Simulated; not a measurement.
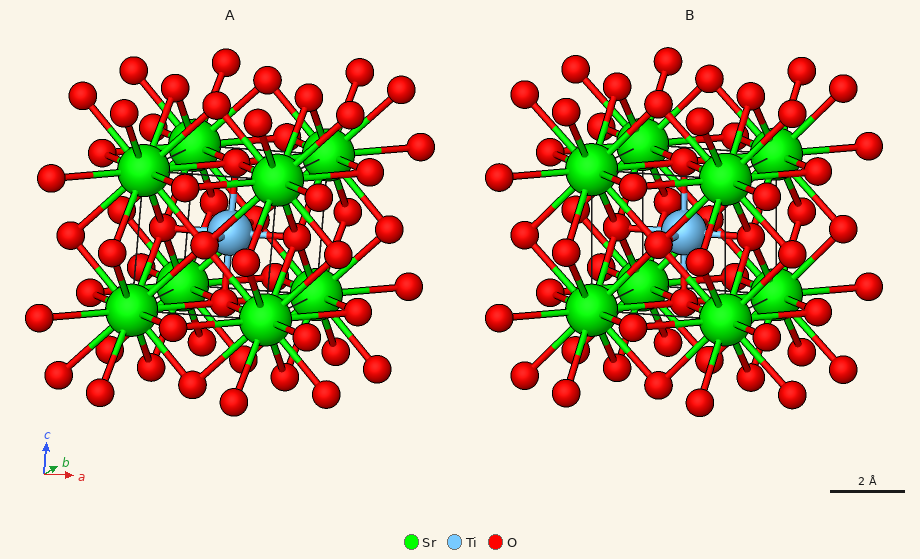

Two geometries of solid SrTiO₃ (set up in Pm-3m): one is the relaxed structure, the other was perturbed away from it. The picture is a ball-and-stick view of the cell of the calculation, seen slightly off an axis.

Theory: DFT r2SCAN+U, scalar-relativistic, plane waves, PAW. Set-up: plane-wave cutoff 500 eV; k-point mesh 6 × 6 × 6; occupations gaussian; smearing width 0.02 eV; U Ti 4.0 eV; no spin polarisation.

Q: Which one is perturbed?

A: Structure A is the perturbed one. Shear of c along a, +9.0 %, is applied. Symmetry leaves the atoms no freedom, so this is a single point. It costs 37.3 meV per atom. Pressure: 0.0 GPa before, 0.3 GPa after. The principal stresses (compression positive) are 11.5 GPa along [1 0 −1], 0.3 GPa along b, −10.8 GPa along [1 0 1]. All forces vanish by symmetry. Near-neighbour distances before and after: O–Sr 2.770 → 2.649 to 2.898 Å, O–Ti 1.959 → 1.959 to 1.967 Å. The space group (tolerance 0.01 Å) goes from Pm-3m (No. 221) to P2/m (No. 10).

Of two of the runs behind this (r2SCAN+U single point; inputs of 5 atoms), the shorter took 7.3 s of wall time and the longer 24 s, on one thread of Intel Xeon Platinum 8259CL (Skylake/Cascade Lake). The hosts were shared, so the times are rough. The program was a development build.
